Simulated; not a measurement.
**Geometry relaxation, with input and output: YIn$_{23}$P$_{24}$ (part 3 of 3)**

The same run, continued: YIn$_{23}$P$_{24}$ (defect cell, 48 atoms in the cell); DFT PBE, scalar-relativistic, plane waves, PAW, spin-polarised; cutoff 420 eV, 1×1×1 k-mesh, Gaussian smearing of 0.05 eV, collinear spins. The structure derives from a Materials Project entry.

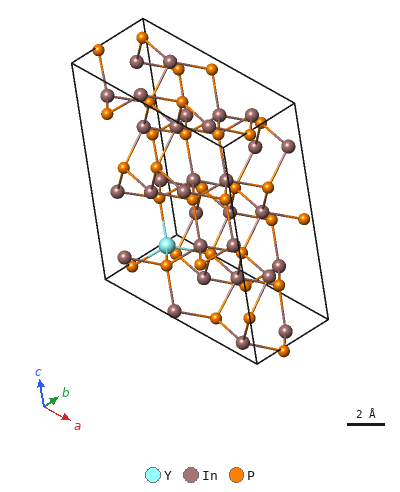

Fig. 1: The geometry at step 4 of the log (ball-and-stick view of the cell of the calculation, seen slightly off an axis).

### Output, continued
```
  atom  46  P     -0.00097701     0.00131813     0.00027888
  atom  47  P      0.00062257     0.00302889    -0.00100122
  atom  48  P      0.00301967     0.00076419    -0.00402734
  max |Σ_I F_I| component: 2.20e-5 eV/Å
--- Relaxed structure (4 steps of the walk, 4 accepted, 0 SCFs on fresh bases) ---
  F+E_penalty+E_count = -150747.31274052 eV   max|allowed force component| = 1.008e-2 eV/Å
  atoms:
    - { symbol: Y, position: [0.24768679862784393, 0.4181992144182589, 0.16652022456321725] }
    - { symbol: In, position: [0.751707762250391, 0.9153862565880265, 0.16661801028057718] }
    - { symbol: In, position: [0.5848365719733821, 0.24731250395597576, 0.33359939394717647] }
    - { symbol: In, position: [0.08429659573255968, 0.7516805595933707, 0.3366501929174049] }
    - { symbol: In, position: [0.9184351823914882, 0.08285518421904464, 0.5002929748740598] }
    - { symbol: In, position: [0.4186776364971522, 0.5844053043943856, 0.503568335655436] }
    - { symbol: In, position: [0.25070923144351576, 0.9161016120801305, 0.6672528990703805] }
    - { symbol: In, position: [0.7502674039803645, 0.41561701502112225, 0.6662304070504632] }
    - { symbol: In, position: [0.5844984130748998, 0.7490120978426953, 0.8328352095883234] }
    - { symbol: In, position: [0.0815446560980933, 0.24745120333068588, 0.8297376912318932] }
    - { symbol: In, position: [0.914304586827023, 0.5819016800128286, -0.0031758176565537533] }
    - { symbol: In, position: [0.41782130311622784, 0.08043102014568207, -0.00011225282685384252] }
    - { symbol: In, position: [0.16532816139986733, -0.0031853483689116505, 0.16661516012313987] }
    - { symbol: In, position: [0.6713898354648091, 0.5016483912314063, 0.1667243848485526] }
    - { symbol: In, position: [0.5019795130513699, 0.8364087768225585, 0.33403840299301607] }
    - { symbol: In, position: [-0.0024019835591639793, 0.33382651817475834, 0.33545513641127295] }
    - { symbol: In, position: [0.8317769909153134, 0.6672326456650279, 0.5002843892880801] }
    - { symbol: In, position: [0.33319994047834195, 0.1672697468187444, 0.49993071367396535] }
    - { symbol: In, position: [0.16558213122368404, 0.5009114534944582, 0.6667102621676982] }
    - { symbol: In, position: [0.6656432551760877, 0.0008379128102853192, 0.6665311858082229] }
    - { symbol: In, position: [0.4980465759962008, 0.3335050790954328, 0.8329694032109372] }
    - { symbol: In, position: [-0.00014284856075407696, 0.8340593051401474, 0.8333984182862879] }
    - { symbol: In, position: [0.8282339555408205, 0.16500691464271477, -0.002466829878504384] }
    - { symbol: In, position: [0.3346514599476451, 0.6689176917502658, -0.0008416702280517191] }
    - { symbol: P, position: [0.44558147849970975, 0.6093915870998645, 0.16663909356460005] }
    - { symbol: P, position: [0.9382044203562132, 0.10547399819185771, 0.16650046988547104] }
    - { symbol: P, position: [0.7694120580407102, 0.43739437973772205, 0.33342918648716746] }
    - { symbol: P, position: [0.2714027373205749, 0.936357267745916, 0.3339293366786935] }
    - { symbol: P, position: [0.10512830415758324, 0.27044262638523286, 0.5009749430138837] }
    - { symbol: P, position: [0.6035342808869818, 0.7710105548093096, 0.5001587654015757] }
    - { symbol: P, position: [0.4371641742028478, 0.10385276689137313, 0.6665512025498896] }
    - { symbol: P, position: [0.9371653661752175, 0.6040354155373334, 0.6667457877631509] }
    - { symbol: P, position: [0.7706204650125483, 0.9359641503171825, 0.832204793389399] }
    - { symbol: P, position: [0.2699052673061522, 0.43740164767077394, 0.8330189374141275] }
    - { symbol: P, position: [0.10421778346033184, 0.7690390208815603, -0.0006592828532209494] }
    - { symbol: P, position: [0.6023452318230398, 0.2707223498936181, -7.421102790225453e-5] }
    - { symbol: P, position: [0.3567306885024617, 0.1792216582000115, 0.16678608835734396] }
    - { symbol: P, position: [0.8587992943263024, 0.6883883810740746, 0.16673807959619852] }
    - { symbol: P, position: [0.6907071237686143, 0.021539626260259875, 0.33426987650072115] }
    - { symbol: P, position: [0.1856799291060349, 0.5249098562660504, 0.3414921111677569] }
    - { symbol: P, position: [0.020062046439877884, 0.8551740886575451, 0.5016215831325317] }
    - { symbol: P, position: [0.5207746244518321, 0.35426606257969956, 0.49965868722077206] }
    - { symbol: P, position: [0.3542806297778547, 0.6886156457776051, 0.6684049081412656] }
    - { symbol: P, position: [0.8525636073435457, 0.1867673906615799, 0.6646789503334116] }
    - { symbol: P, position: [0.6850781030308855, 0.5202583847269039, 0.8317948359951965] }
    - { symbol: P, position: [0.1877999397679721, 0.021360275572204712, 0.8337804329660693] }
    - { symbol: P, position: [0.010366162895975112, 0.34994957494795687, -0.008418412245907808] }
    - { symbol: P, position: [0.5230642883595681, 0.853918199935269, -0.001051156232337258] }
--- Löwdin populations: 48 sites ---
  site symbol       q [e]    m [muB]
     0      Y     10.1897     0.0000
     1     In     12.6751     0.0000
     2     In     12.6900    -0.0000
     3     In     12.6901     0.0000
     4     In     12.6949    -0.0000
     5     In     12.6899     0.0000
     6     In     12.6797     0.0000
     7     In     12.6797     0.0000
     8     In     12.6950    -0.0000
     9     In     12.6902     0.0000
    10     In     12.6903     0.0000
    11     In     12.6902    -0.0000
    12     In     12.6918    -0.0000
    13     In     12.6894     0.0000
    14     In     12.6837    -0.0000
    15     In     12.6849    -0.0000
    16     In     12.6786    -0.0000
    17     In     12.6794    -0.0000
    18     In     12.6792     0.0000
    19     In     12.6792     0.0000
    20     In     12.6787     0.0000
    21     In     12.6794     0.0000
    22     In     12.6848     0.0000
    23     In     12.6838     0.0000
    24      P      5.3743    -0.0000
    25      P      5.2842     0.0000
    26      P      5.2758     0.0000
    27      P      5.2754     0.0000
    28      P      5.2748     0.0000
    29      P      5.2765     0.0000
    30      P      5.2749    -0.0000
    31      P      5.2749    -0.0000
    32      P      5.2748    -0.0000
    33      P      5.2766    -0.0000
    34      P      5.2755    -0.0000
    35      P      5.2757    -0.0000
    36      P      5.3662    -0.0000
    37      P      5.2806    -0.0000
    38      P      5.2703     0.0000
    39      P      5.3757    -0.0000
    40      P      5.2709     0.0000
    41      P      5.2760     0.0000
    42      P      5.2705    -0.0000
    43      P      5.2705    -0.0000
    44      P      5.2709    -0.0000
    45      P      5.2760    -0.0000
    46      P      5.3761    -0.0000
    47      P      5.2703    -0.0000
  spilling = 0.002476 (of n_electrons = 430.000000)
settings of this run that can trade accuracy for cost: output.eigenvalues: false. Do not mix this run's numbers with those of runs without the same settings; the input reference describes each key
```

### Trajectory as extended XYZ (Å, eV, eV/Å), 2 of the 4 frames kept, from step=1 to step=4
```
48
Lattice="-6.2522 3.6097 6.8400 6.2522 -3.6097 6.8400 6.2522 10.8291 -6.8400" Properties=species:S:1:pos:R:3:forces:R:3 step=1 energy=-150747.01779
Y     2.0469    1.1212    3.4167    0.4070   0.7795  -0.0396
In    2.0841    1.2032   10.2613   -0.0624   0.0487  -0.0851
In    0.0000    4.8129    3.4213   -0.1365   0.3296   0.0317
In    6.2522    1.2032    3.4213    0.0621   0.0590  -0.0480
In   -2.0841    8.4226    3.4213   -0.0908   0.0091  -0.0429
In    4.1681    4.8129    3.4213    0.0037   0.0262  -0.0622
In    8.3362    4.8129    3.4213   -0.1040   0.0224  -0.0309
In    2.0841    8.4226    3.4213   -0.0721   0.0448  -0.0372
In    6.2522    8.4226    3.4213   -0.0583   0.0442  -0.0261
In    6.2522    8.4226   -3.4186   -0.0413  -0.0803  -0.0997
In   -2.0841    1.2032   10.2613   -0.0918  -0.0245  -0.1194
In   -2.0841    1.2032    3.4213   -0.0380   0.1584  -0.0969
In    0.0000    2.4065    0.0013   -0.0110   0.0567   0.0768
In    0.0000    2.4065    6.8413   -0.1381   0.0938   0.1008
In    4.1681    2.4065    6.8413    0.0991   0.0040   0.0660
In    4.1681    2.4065    0.0013    0.1878   0.0193   0.1056
In    2.0841    6.0161    6.8413    0.0646  -0.0446  -0.0127
In    2.0841    6.0161    0.0013    0.0876  -0.0386  -0.0187
In    6.2522    6.0162    0.0013    0.0731  -0.0740  -0.0088
In    0.0000    9.6258    0.0013    0.0613  -0.0389  -0.0234
In    4.1681    9.6258    0.0013    0.0382  -0.0248  -0.0144
In   10.4203    6.0161    0.0013    0.0705  -0.0893  -0.0384
In   -4.1681    2.4065    6.8413    0.0479  -0.1787  -0.4384
In    2.0841   -1.2032    6.8413    0.0506   0.2316  -0.0049
P     2.0640    1.2652    5.9651    0.0937  -0.4196   1.0892
P    -4.1681    4.8129    5.9837   -0.0641   0.0341   0.0411
P     0.0000    4.8129    5.9837   -0.1040   0.0743   0.0170
P     6.2522    1.2032    5.9837   -0.0834  -0.0205  -0.0016
P     4.1681    4.8129   -0.8563   -0.0749   0.0288   0.0128
P     4.1681    4.8129    5.9837   -0.0247   0.0686   0.0270
P     2.0841    8.4226   -0.8563   -0.0573   0.0376   0.0195
P     2.0841    8.4226    5.9837   -0.0603   0.0449   0.0181
P     6.2522    8.4226    5.9837   -0.0555   0.0612  -0.0166
P     6.2522    8.4226   -0.8563   -0.0305   0.0500  -0.0074
P     4.1681   -2.4065    5.9837   -0.0628   0.1061  -0.0245
P    -2.0841    1.2032    5.9837   -0.0656   0.0335  -0.0013
P     0.0052    2.4529    2.5846   -0.8046   0.0261  -0.5014
P     0.0000    2.4065    9.4036    0.0170  -0.0190   0.0646
P    -2.0841    6.0161    2.5637    0.0957   0.0413   0.0487
P     4.1786    2.3989    2.5805    0.3446   0.3044  -0.2810
P     8.3362    2.4065    2.5637    0.0820  -0.0641   0.0597
P     2.0841    6.0162    2.5637    0.0617  -0.0400   0.0331
P     6.2522    6.0162    2.5637    0.0398  -0.0014   0.0583
P     0.0000    9.6258    2.5637    0.0449  -0.0142   0.0711
P     4.1681    9.6258    2.5637    0.0883  -0.0131   0.0523
P     4.1681    9.6258   -4.2763    0.0968   0.0118   0.0249
P     2.0764   -1.2147    2.4966    0.0753  -1.5606   0.0489
P     2.0841   -1.2032    9.4037    0.0388  -0.1040   0.0135
48
Lattice="-6.2522 3.6097 6.8400 6.2522 -3.6097 6.8400 6.2522 10.8291 -6.8400" Properties=species:S:1:pos:R:3:forces:R:3 step=4 energy=-150747.31274
Y     2.1072    1.1878    3.4157   -0.0013  -0.0069  -0.0019
In    2.0651    1.2135   10.2632    0.0008  -0.0003   0.0033
In   -0.0245    4.8309    3.4101   -0.0014  -0.0034  -0.0030
In    6.2774    1.2366    3.4154   -0.0014   0.0016   0.0021
In   -2.0963    8.4339    3.4268   -0.0045  -0.0006   0.0012
In    4.1845    4.8550    3.4167    0.0019  -0.0038  -0.0045
In    8.3319    4.8239    3.4170   -0.0058  -0.0027   0.0020
In    2.0731    8.4226    3.4176   -0.0024   0.0026  -0.0048
In    6.2356    8.4250    3.4246   -0.0009   0.0010   0.0060
In    6.2249    8.3864   -3.4251   -0.0028  -0.0061   0.0033
In   -2.0981    1.1655   10.2558   -0.0061  -0.0031   0.0027
In   -2.1101    1.2167    3.4088    0.0013   0.0042  -0.0048
In   -0.0119    2.4126   -0.0306    0.0002   0.0003   0.0009
In   -0.0189    2.4182    6.8832   -0.0004  -0.0008   0.0044
In    4.1794    2.4101    6.8697   -0.0008  -0.0022   0.0030
In    4.1995    2.4190   -0.0276    0.0101   0.0002   0.0009
In    2.0991    6.0116    6.8313    0.0023   0.0012  -0.0050
In    2.0882    6.0127    0.0037    0.0031  -0.0014   0.0024
In    6.2649    6.0094   -0.0015    0.0005   0.0010   0.0005
In    0.0108    9.6177   -0.0003   -0.0029  -0.0043  -0.0003
In    4.1791    9.6142   -0.0097    0.0014  -0.0036  -0.0019
In   10.4261    6.0137    0.0035    0.0005  -0.0006   0.0028
In   -4.1620    2.3673    6.8106    0.0002   0.0024  -0.0020
In    2.0846   -1.2157    6.8702    0.0025   0.0033   0.0027
P     2.0660    1.2132    6.0762   -0.0025  -0.0008   0.0057
P    -4.1654    4.8089    5.9999   -0.0020  -0.0017  -0.0022
P     0.0088    4.8092    5.9739   -0.0021   0.0003   0.0023
P     6.2452    1.2159    5.9770    0.0003   0.0008   0.0022
P     4.1658    4.8284   -0.8578   -0.0034   0.0028  -0.0015
P     4.1742    4.8117    5.9808    0.0028   0.0027   0.0014
P     2.0835    8.4213   -0.8587    0.0016   0.0014   0.0001
P     2.0858    8.4227    5.9813   -0.0005  -0.0008   0.0038
P     6.2368    8.4152    5.9807   -0.0030   0.0008  -0.0033
P     6.2554    8.4162   -0.8599   -0.0001  -0.0011  -0.0031
P     4.1525   -2.4069    5.9776    0.0006  -0.0007  -0.0002
P    -2.0738    1.1963    5.9723   -0.0008   0.0009   0.0038
P    -0.0670    2.4469    2.5251   -0.0028  -0.0005  -0.0016
P    -0.0230    2.4207    9.4423    0.0028  -0.0003  -0.0042
P    -2.0938    6.0353    2.5854    0.0001  -0.0009  -0.0023
P     4.2560    2.4735    2.5246    0.0055   0.0090  -0.0062
P     8.3575    2.4176    2.5555    0.0027  -0.0038  -0.0006
P     2.0829    6.0119    2.5676   -0.0036   0.0027   0.0038
P     6.2693    6.0314    2.5615    0.0010   0.0026  -0.0001
P    -0.0070    9.6012    2.5626    0.0051   0.0027  -0.0006
P     4.1700    9.6025    2.5550    0.0015   0.0009  -0.0025
P     4.1723    9.6299   -4.2724   -0.0010   0.0013   0.0003
P     2.0705   -1.3170    2.5221    0.0006   0.0030  -0.0010
P     2.0620   -1.2057    9.4257    0.0030   0.0008  -0.0040
```

### Summary

```tsv
quantity	value
outcome	converged
electrons treated	430
free energy	−150747.3127 eV
Fermi energy	7.142 eV
net moment of the cell	0.00 μB
integrated absolute moment	0.00 μB
final volume	1234.94 Å³
largest force (length of the vector) at the end	0.012 eV/Å
wall time	34 s (CPU time 4.2 min)
peak memory	2.1 GiB
```

### Notes

Warnings of the run: starting moments were lost or changed. The k-point mesh may be coarse for a cell of this size, so the results may not be converged.

Hardware: 8 threads of Arm Neoverse V1. The host was shared with other jobs. The program was a development build.
